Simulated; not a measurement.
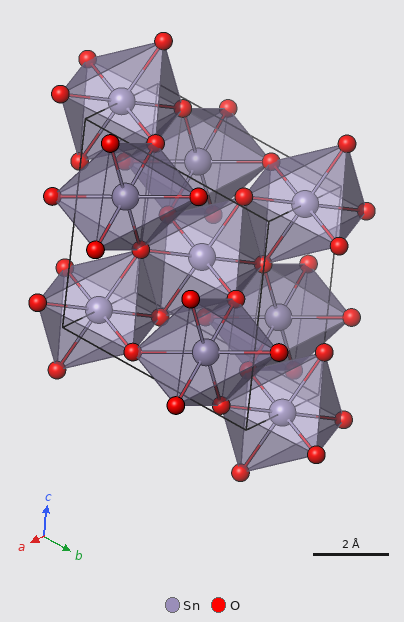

*The structure as given in the input (polyhedral view of the cell of the calculation, seen slightly off an axis; polyhedra are completed across the faces of the cell). An atom can appear more than once, as a periodic image.*

# SnO2: phonon calculation (part 1 of 2)

The run: phonon calculation of SnO2 (P4₂/mnm, 12 atoms in the cell). Method and program: DFT LDA, scalar-relativistic, plane waves, PAW, no spin polarisation.

The structure derives from a Materials Project entry. It belongs to a series of runs on one base structure; here: zone-centre phonons and field response.

### Output
```
Warning: the atoms were moved onto the symmetric positions of the space group found under crystal.symmetry.tolerance 1.0e-5 (fractional; no operation is sought that the atoms, as they stand in a round, miss by more than twice it, and no atom is moved by as much as it), and the run uses the moved positions. Before a round's move an operation carried an atom to 3.60e-5 Å from where it should land, the largest such distance. Atom 5 (counting from 0) moved farthest, by 1.80e-5 Å; the longest move in fractions of the cell, of whichever atom, is 0.38 of the tolerance, in 1 round. To run the atoms as typed, lower crystal.symmetry.tolerance until the operations that they miss are no longer found, or set crystal.symmetry.detect: false (a key that needs symmetry detection or time reversal refuses this as the deck is read). The positions used, in the order of the run's atom list: position: [1.0, 0.25, 0.75]; position: [1.7613838379916362e-17, 0.75, 0.25]; position: [0.5, 0.5, 0.5]; position: [0.5, 0.0, 0.0]; position: [0.19393178016249998, 0.19393178016250004, 0.5]; position: [0.6939317801625, 0.75, 0.9439317801625]; position: [0.19393178016249998, 0.6939317801625, 1.0]; position: [0.30606821983750004, 0.75, 0.5560682198375]; position: [0.6939317801625, 0.25, 0.4439317801625]; position: [0.30606821983750004, 0.25, 0.056068219837499995]; position: [0.8060682198375, 0.3060682198375, -5.07139801344831e-18]; position: [0.8060682198375, 0.8060682198375, 0.5]; The lattice was moved too: crystal.lattice keeps the space group found at crystal.symmetry.tolerance 1.0e-5 only nearly: the operation that it misses by the most changes a squared length by the fraction 3.25e-7. The run uses the lattice that is a stretch of the typed one, with no rotation, onto the one that keeps every operation to a double's rounding (on a very oblique basis the stretch itself rounds by more); the deck's lattice vector that moved farthest moved by 3.83e-7 Å. To run the lattice as typed, set crystal.symmetry.tolerance under 3.24e-7, the least fraction by which an operation that the lattice misses changes a squared length (the same key also sets how far an atom may lie from its image, so lowering it can lose operations that the atoms keep only within it), or set crystal.symmetry.detect: false, as for the atoms. crystal.lattice made exact, in Å and degrees: [[-3.1904942992, 3.3391199712000112, 3.339119971200011], [3.1904942992, -3.339119971200011, 3.339119971200011], [3.1904942992, 3.3391199712000112, -3.339119971200011]]. Pasted over the deck's crystal.lattice, beside positions in fractional coordinates, it runs the same cell (given as lengths and angles, that cell in the form's own orientation, a rigid turn of the misfit's size from the one run here, for which a checkpoint.post_process_only pass over this run's state can be refused: where this run relaxes nothing, give such a pass this deck's own crystal.lattice, as typed; behind a relaxation, as crystal.lattice, the state's own cell, identity.cell in its checkpoint.json), and a matrix so pasted ends this notice, except on a very skew basis of the lattice, where the rounding of the pasted numbers themselves can read as a misfit: the cell is then moved again, and that move is told again. The lattice as run is in this notice's lattice.as_run_ang field (Run.prep()["deck_notices"] in Python, the deck_notice line of an events file, deck_notices of dft run --dry-run=json, or deck_notices in record.json in the deck's checkpoint.write directory).
Engine: dft, x86_64-unknown-linux-gnu
Pseudopotentials: kind: paw
Pseudopotential: Sn, paw, valence charge 14, recommended cutoff 420 eV (normal), Sn.paw
Pseudopotential: O, paw, valence charge 6, recommended cutoff 420 eV (normal), O.paw
Functional definition: SPW92
  exchange = slater_x
  correlation = pw_c
Crystal: 12 atoms, lattice volume = 142.293 Å³
Basis set: ecut = 420 eV, 2795 PW (Γ), exchange–correlation on 80×80×80 points (8 copies of the dense FFT grid, shifted against one another)
Bands: 64, of which v1, the nominal top of the filled ones, is band 52 counted from 1 (51 counted from 0)
Symmetry: 32 space group operations
k-points: 112 of 216 (irreducible under 1 space group operation, time reversal used)
Non-local potential: Sn, projectors of the file, l = 0: 2, l = 1: 2, l = 2: 2, l = 3: 2
Non-local potential: O, projectors of the file, l = 0: 2, l = 1: 2, l = 2: 1
PAW form: soft (Blöchl's): semilocal exchange-correlation on the pseudo side does not see the compensation charge
PAW frozen core: Sn, regenerated for the run's functional, and the local potential with it (the file was generated under x = pbe(κ = 0.804, μ = 0.2195149727645171), c = pbe(β = 0.06672455060314922))
PAW frozen core: O, regenerated for the run's functional, and the local potential with it (the file was generated under x = pbe(κ = 0.804, μ = 0.2195149727645171), c = pbe(β = 0.06672455060314922))
PAW one-centre angular grid: Sn, 590 points (default); XC on 64 Gauss nodes
PAW one-centre angular grid: O, 110 points (default); XC on 64 Gauss nodes
Initial density: superposition of atomic densities (neutral atoms: chi_scale 0, normalization atom), corrected by the library's trained network
Initial wavefunctions: pseudopotential atomic-orbital guess
Functional: x = slater, c = lda
SCF iter   1: F=—  HF=-27960.853393 eV  |F-HF|=—  |Δ(HF+E_count)|=         —  Δρ=1.90e-2  dr2=4.30e-1  ethr=1.77e-3  ⟨swp⟩=4.3  Hψ=25705  notcnv=0  defer=1080
preconditioner: auto → Resta (q_TF=auto, 2.589 Å⁻¹)  ε∞=3.7  [insulator: Δε(μ)=0.990 eV  Ē_g=19.439 eV  n_scr=42 (ndim 8)  ℏωp=31.7 eV  f_vac=0.024  ε∞_Penn≈3.7]
SCF iter   2: F=—  HF=-27960.731201 eV  |F-HF|=—  |Δ(HF+E_count)|=   1.22e-1  Δρ=4.99e-3  dr2=1.39e-2  ethr=4.13e-4  ⟨swp⟩=2.1  Hψ=10602  notcnv=0  defer=1094
SCF iter   3: F=—  HF=-27960.726750 eV  |F-HF|=—  |Δ(HF+E_count)|=   4.45e-3  Δρ=2.16e-3  dr2=3.38e-3  ethr=1.34e-5  ⟨swp⟩=2.0  Hψ=12514  notcnv=0  defer=1103
SCF iter   4: F=—  HF=-27960.725637 eV  |F-HF|=—  |Δ(HF+E_count)|=   1.11e-3  Δρ=3.86e-4  dr2=1.64e-4  ethr=3.25e-6  ⟨swp⟩=3.0  Hψ=11491  notcnv=0  defer=1096
SCF iter   5: F=—  HF=-27960.725619 eV  |F-HF|=—  |Δ(HF+E_count)|=   1.83e-5  Δρ=8.02e-5  dr2=6.56e-6  ethr=1.58e-7  ⟨swp⟩=2.8  Hψ=9441  notcnv=0  defer=782
SCF iter   6: F=—  HF=-27960.725615 eV  |F-HF|=—  |Δ(HF+E_count)|=   3.68e-6  Δρ=1.50e-5  dr2=2.38e-7  ethr=6.31e-9  ⟨swp⟩=2.7  Hψ=11366  notcnv=0  defer=731
SCF iter   7: F=—  HF=-27960.725615 eV  |F-HF|=—  |Δ(HF+E_count)|=   5.50e-8  Δρ=2.13e-6  dr2=6.22e-9  ethr=2.29e-10  ⟨swp⟩=2.8  Hψ=12553  notcnv=0  defer=731
SCF iter   8: F=—  HF=-27960.725615 eV  |F-HF|=—  |Δ(HF+E_count)|=   1.40e-9  Δρ=3.72e-7  dr2=2.22e-10  ethr=5.98e-12  ⟨swp⟩=2.7  Hψ=12705  notcnv=0  defer=731
SCF iter   9: F=-27960.725615 eV  HF=-27960.725615 eV  |F-HF|=1.46e-11  |Δ(HF+E_count)|=  3.27e-11  Δρ=5.02e-8  dr2=3.31e-12  ethr=1.00e-12  ⟨swp⟩=15.7  Hψ=46222  notcnv=0
SCF 1 converged in 9 iterations: F = -27960.725615 eV  dr2 = 3.31e-12
  greatest PAW one-centre occupation: 0.998 electrons in one spin orbital (limit 2), on the Sn atom at site 1 (counted from 0), in its partial waves of l = 2
NSCF: frozen V_eff on 2 k-points
DFPT response loops at Γ: preconditioner auto → Resta (q_TF=auto, 2.589 Å⁻¹)  ε∞=7.2 (no band partly filled); β = 1.00, the filter's whole step (`scf.mixing.beta` (0.50) is not read by the response loops at its default; to damp them type it under 1.00, their step now; it binds the ground state too); Broyden in place of MSR1
── the response to a field inside a basis, on 6×6×6 k-points: an SCF that follows is theirs, and a resumed run solves both again ──
Bands: 53, of which v1, the nominal top of the filled ones, is band 52 counted from 1 (51 counted from 0)
k-points: 28 of 216
Initial density: handed on by an earlier stage of this run
Initial wavefunctions: pseudopotential atomic-orbital guess (no wavefunctions were taken with the density)
Eigensolver: Dense (28 Hₖ)
SCF iter   1: F=—  HF=-27960.320123 eV  |F-HF|=—  |Δ(HF+E_count)|=         —  Δρ=7.20e-4  dr2=1.88e-4  ethr=1.00e-1
preconditioner: auto → Resta (q_TF=auto, 2.589 Å⁻¹)  ε∞=5.2  [insulator: Δε(μ)=1.614 eV  Ē_g=15.527 eV  n_scr=42 (ndim 8)  ℏωp=31.7 eV  f_vac=0.017  ε∞_Penn≈5.2]
SCF iter   2: F=—  HF=-27960.320175 eV  |F-HF|=—  |Δ(HF+E_count)|=   5.16e-5  Δρ=3.80e-4  dr2=5.54e-5  ethr=1.81e-7
SCF iter   3: F=—  HF=-27960.320203 eV  |F-HF|=—  |Δ(HF+E_count)|=   2.85e-5  Δρ=9.69e-5  dr2=6.91e-6  ethr=5.33e-8
SCF iter   4: F=—  HF=-27960.320203 eV  |F-HF|=—  |Δ(HF+E_count)|=   8.02e-7  Δρ=1.81e-5  dr2=4.59e-7  ethr=6.64e-9
SCF iter   5: F=-27960.320203 eV  HF=-27960.320203 eV  |F-HF|=1.20e-8  |Δ(HF+E_count)|=   1.83e-8  Δρ=3.11e-6  dr2=2.40e-8  ethr=4.41e-10
SCF 1 converged in 5 iterations: F = -27960.320203 eV  dr2 = 2.40e-8
DFPT response loops at Γ: preconditioner auto → Resta (q_TF=auto, 2.589 Å⁻¹)  ε∞=6.1 (no band partly filled); β = 1.00, the filter's whole step (`scf.mixing.beta` (0.50) is not read by the response loops at its default; to damp them type it under 1.00, their step now; it binds the ground state too); Broyden in place of MSR1
SCF converged after 9 iterations
Free energy (F): -27960.725615 eV
Harris-Foulkes:  -27960.725615 eV  (|F-HF|=1.46e-11)
Internal energy: -27960.725615 eV  (E = F + TS)
E sigma→0 (E₀):  -27960.725615 eV
Fermi energy:    9.246124 eV
--- Per-component energies (eV) ---
  E_band       = -254.292150
  E_kinetic    = 2163.275503
  E_local      = -5700.966146  (includes V_loc(G=0)·N_el)
  E_nonlocal   = 302.135672
  E_hartree    = 2950.012604
  E_xc         = -2084.188576
  E_vxc        = -1129.099233  (∫ρ·V_xc dr)
  E_paw        = -17205.595804  (= ΣΔE_a)
  E_vpaw       = -1789.683549  (= ΣTr[D̂ρ^β])
  E_aug_tail   = 0.020383  (compensation charges beyond the density's cutoff)
  E_ewald      = -8387.894215
  E_core_change = 2.474965  (= ΣΔE_core)
  E_smearing   = -0.000000  (= −TS)
  E_closure    = 0.000000  (closes the sum)
  Σ components = -27960.725615   (vs F -27960.725615, Δ=0.00e0)
--- Band table (eV; the first three rows and the last of 112) ---
  k-point 0: bands = ["-11.7754", "-11.5048", "-11.5048", "-11.0445", "-11.0445", "-11.0008", "-10.7191", "-10.7004", "-10.7004", "-10.6182", "-10.5619", "-10.5619", "-10.5584", "-10.4823", "-10.4823", "-10.4623", "-10.4441", "-10.4441", "-10.4415", "-10.4415", "-9.5550", "-7.5922", "-7.5922", "-7.5346", "-7.5346", "-6.1624", "-6.1624", "-5.7333", "0.9591", "1.0518", "1.0518", "4.0893", "4.0893", "5.0722", "5.0722", "5.1671", "6.0333", "6.6213", "6.6213", "6.8145", "6.8145", "7.1685", "7.3154", "7.9753", "7.9753", "8.2619", "8.2619", "8.4005", "8.4005", "8.4455", "8.4455", "9.2461", "10.4071", "13.9535", "13.9535", "15.1949", "15.3405", "15.3405", "17.9108", "17.9108", "19.3713", "19.5027", "20.0197", "20.0197"]
  k-point 1: bands = ["-11.7216", "-11.5303", "-11.4620", "-11.0711", "-10.9866", "-10.9704", "-10.7806", "-10.7694", "-10.7023", "-10.6262", "-10.5575", "-10.5556", "-10.5518", "-10.4844", "-10.4825", "-10.4685", "-10.4656", "-10.4653", "-10.4533", "-10.4521", "-9.4712", "-7.6971", "-7.5479", "-7.4980", "-7.4864", "-6.2567", "-6.1556", "-5.8038", "1.0413", "1.2384", "1.3414", "4.2917", "4.2950", "4.8063", "5.1399", "5.2936", "5.5937", "6.1516", "6.4888", "6.5121", "6.7402", "7.3819", "7.5561", "7.6782", "7.7387", "8.2015", "8.2272", "8.2848", "8.3677", "8.3995", "8.4715", "9.1297", "11.1897", "14.1127", "14.1858", "15.2387", "15.7268", "15.7524", "17.8457", "18.1096", "18.8725", "19.6691", "19.8962", "20.2035"]
```

Time and hardware: the LDA phonon run behind this took 12 min of wall time on 4 threads of Intel Xeon at 2.5 GHz (Skylake/Cascade Lake), with a peak memory of 4.2 GiB. The host was shared, and the program was a development build.
